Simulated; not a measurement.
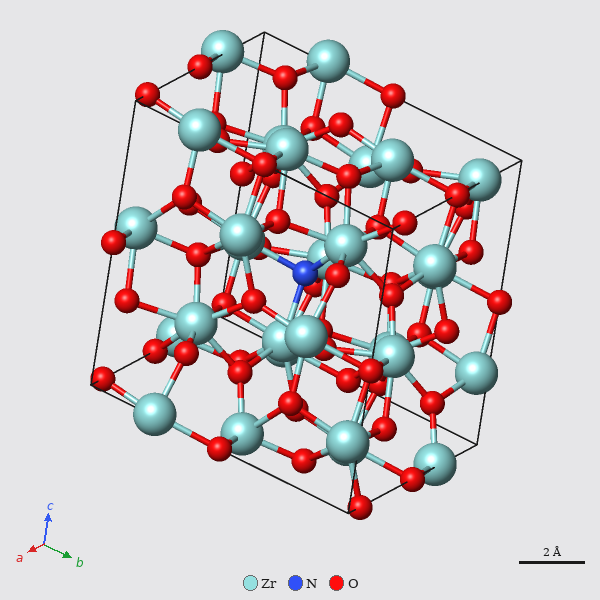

An orthographic ball-and-stick view of the structure, slightly off an axis. The edges of the supercell are marked. The host is ZrO2, in a cell of 48 sites, and the cell carries a charge of -1.

> How does this supercell depart from the perfect host?

Nitrogen on an oxygen site (a substitutional impurity). It is bonded to four Zr in a distorted tetrahedral arrangement at about 2.1 to 2.2 Å. Not all metal-metal contacts are counted.

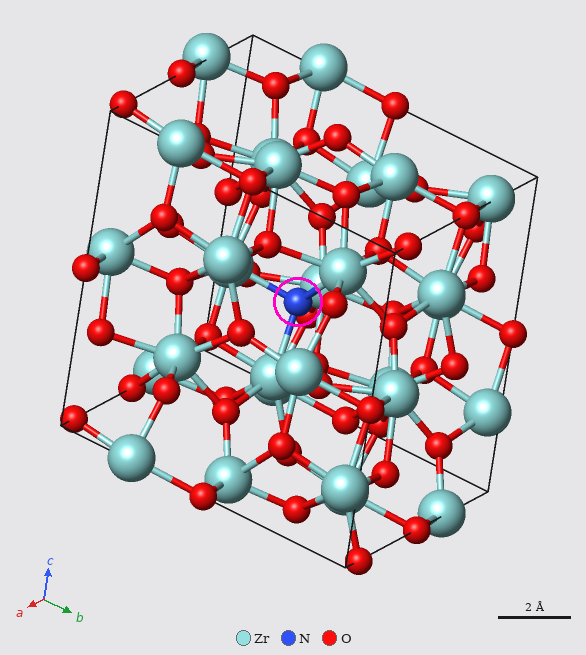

The same cell with a ring at the defect's site.

The atoms were relaxed in the host's cell with DFT PBE, scalar-relativistic, plane waves, PAW.

Cost: the PBE relaxation behind this (48 atoms in its input) needed 2.9 min (wall time) on 4 threads of Arm Neoverse V1, with a peak memory of 2.7 GiB. The machine was shared, so the time is rough. The program was a development build.
